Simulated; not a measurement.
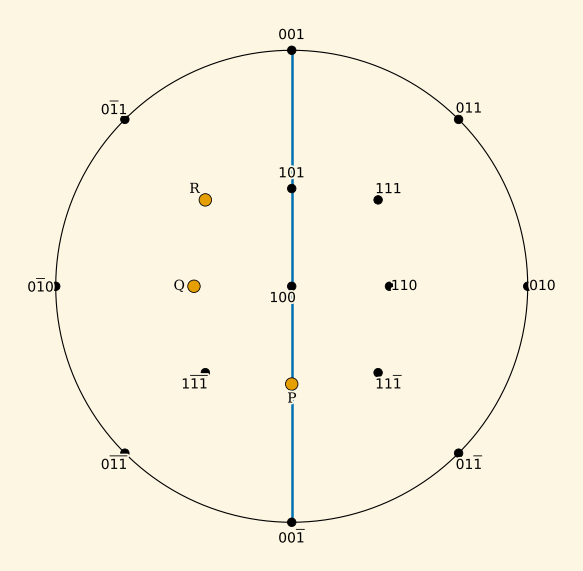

Crystal: KRb2GaF6, the geometry relaxed with DFT PBEsol, scalar-relativistic, plane waves, PAW. Stereographic projection of plane normals (upper hemisphere) centred on (1 0 0). All values are computed from the atomic coordinates in the standard setting (tolerance 0.002 Å).

a = 8.793 Å, b = 8.793 Å, c = 8.793 Å, α = 90.00°, β = 90.00°, γ = 90.00°.

**Index the poles marked P, Q, R.**

P is (1 0 −1), 45.0° from the centre; Q is (1 −1 0), 45.0° from the centre; R is (1 −1 1), 54.7° from the centre.

**Which zone does the coloured great circle trace?**

The zone [0 1 0]: its poles satisfy k = 0.

**What is the angle between the normals of (1 −1 0) and (0 1 1), and what are their d_hkl = 1/|g|?**

120.0°; d = 6.217 Å and 6.217 Å.

Time and hardware: the PBEsol cell relaxation behind this (10 atoms in its input) took 12 s of wall time on 2 threads of Intel Xeon 6975P-C (Granite Rapids), with a peak memory of 0.62 GiB. The host was shared, and the program was a development build.
